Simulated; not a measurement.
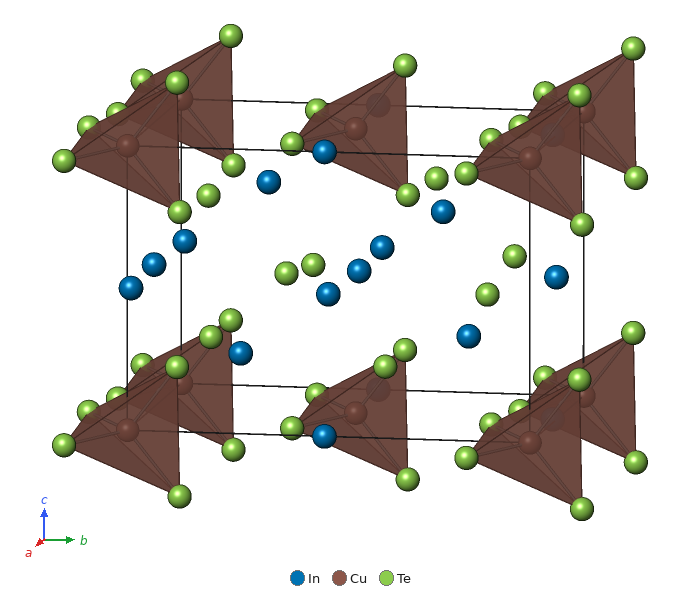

Polyhedra are drawn about Cu (bonds: Cu–Te below 2.9 Å); other atoms are plain spheres.

System In5CuTe8 (space group C2, No. 5); source of the atomic positions: the geometry relaxed with the program, DFT, PBE, plane waves, PAW.

Sharing among the drawn polyhedra:

```tsv
site	polyhedron	corner-sharing neighbours	edge-sharing	face-sharing	bond (Å)
Cu	CuTe4 tetrahedron	0	0	0	2.61
```

The tetrahedra are isolated from each other. Their corner atoms also have In as close neighbours (those links are not drawn).

Time and hardware: the PBE relaxation behind this (14 atoms in its input) took 32 s on one NVIDIA H100 GPU, with 2 threads of AMD EPYC 7R13 (Zen 3). The host was shared with other jobs. The program was a development build.
